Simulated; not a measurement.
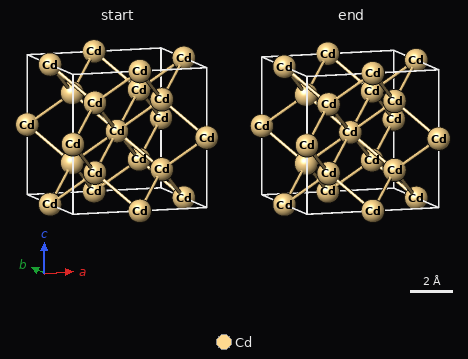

The structure of crystalline Cd (set up in Fm-3m) (coarse preliminary run) before (left) and after (right) a relaxation, at one scale.

Style: ball-and-stick. Shown: the conventional cell (4 times the calculation's cell), slightly off an axis. Lengths and directions refer to the drawn axes.

Case: 2 of 2 Li taken out, relaxed.

Level of theory: DFT PBE, scalar-relativistic, plane waves, PAW. (plane-wave cutoff 420 eV; k-point mesh 6 × 6 × 6; occupations gaussian; smearing width 0.1 eV; no spin polarisation; cell and atoms relaxed; force threshold 0.0325 eV/Å; at most 70 steps)

**Summarise the run.**

The atoms keep their places relative to the cell (all moves are under 0.005 Å). Cell: a = b = c 6.895 → 6.796 Å (−1.4 %). Volume −4.2 %. Among the contacts that change: Cd–Cd 2.986 → 2.943 Å. The space group stays Fm-3m (No. 225). After 2 accepted moves (3 points after the start) the energy has fallen by 4.7 meV per atom. All forces vanish by symmetry, so only the cell relaxes. The pressure goes from −1.25 to 0.03 GPa. At 1 point the geometry stayed and the basis and grid were re-selected for the new cell (energy shift of 0.4 meV per atom at most each time). Cost: 4.2 s on 2 threads of Arm Neoverse V2 (shared host), peak memory 0.35 GiB.
